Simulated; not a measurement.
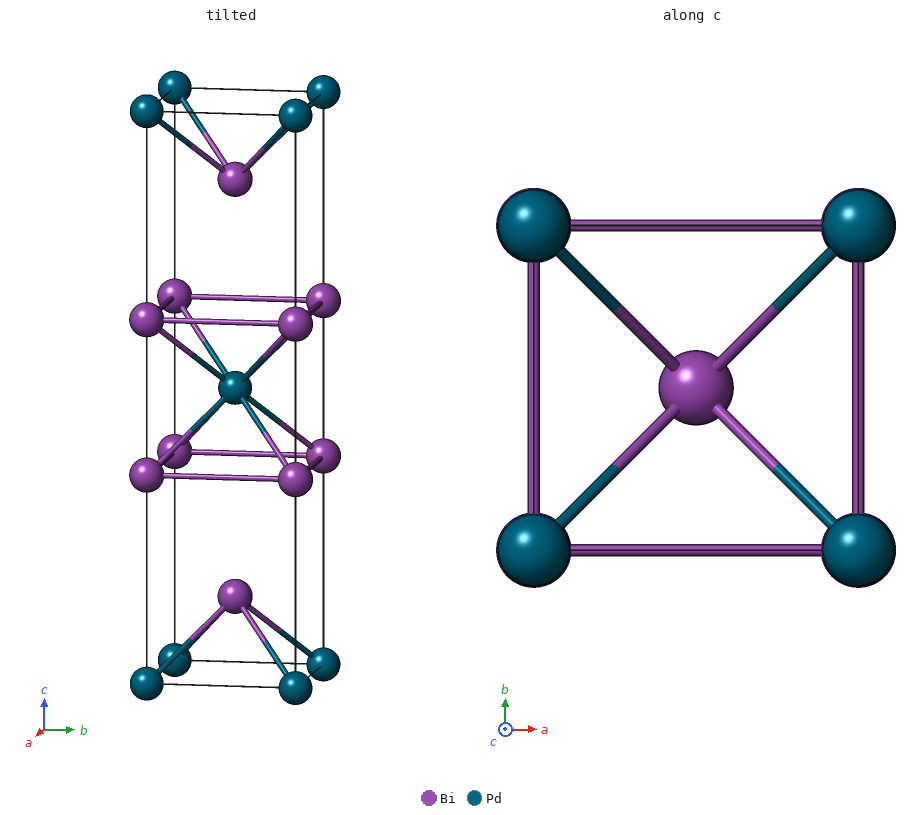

We look at a ball-and-stick model of the crystal slightly off an axis and along the c axis. The conventional unit cell is outlined; an atom on or near a face, edge or corner is repeated at each equivalent position. Cell: a = 3.42 Å, b = 3.42 Å, c = 13.09 Å, α = 90.00°, β = 90.00°, γ = 90.00°.

The structure was taken from a structure as deposited in the Crystallography Open Database. Earlier steps of the study, as a rule a relaxation of our own, may have changed the cell and positions, so they can lie some per cent off the listed ones. It was run through an electronic-structure code as a DFT input.

**Give a description of the structure.**

The compound is Bi2Pd. The structure has I4/mmm (No. 139) symmetry and a body-centred tetragonal lattice. One cell contains 4 Bi, 2 Pd, 6 atoms in all. The coordination, counted out to bonding distance, is Bi 8 and Pd 8.

Level of theory and settings: unnamed code, DFT PBE, scalar-relativistic, plane waves, PAW, an energy cutoff of 420 eV, k-points about 0.19 Å⁻¹ apart, Gaussian smearing of 0.05 eV, no spin polarisation.

**Classify it as metallic or gapped, with the value.**

No gap: in this calculation bands cross the Fermi level.

**How are the electrons shared out in a Bader analysis?**

Bi +0.23 e; Pd -0.47 e.

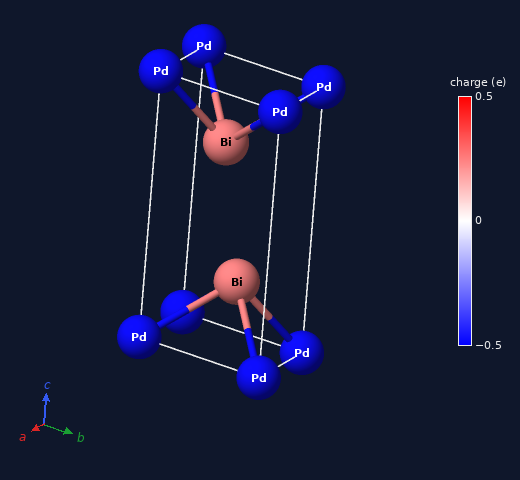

The atoms coloured by those charges. The run's cell of 3 atoms is drawn in a reduced setting, so axes and origin can differ from the first picture.

**Are forces and stress small enough to call this relaxed?**

Yes. All forces vanish to within 0.01 eV/Å. The pressure is 0.0 GPa, close to zero.

Cost: the PBE single point behind this (3 atoms in its input) took 44 s of wall time on 4 threads of Arm Neoverse V2, with a peak memory of 1.4 GiB. The command was `dft run input.yaml --threads 4 --pin off --max-ram 7168MiB --backend cpu --events-out ev --progress --plain --runs-dir out`. The host was shared, and the program was a development build.
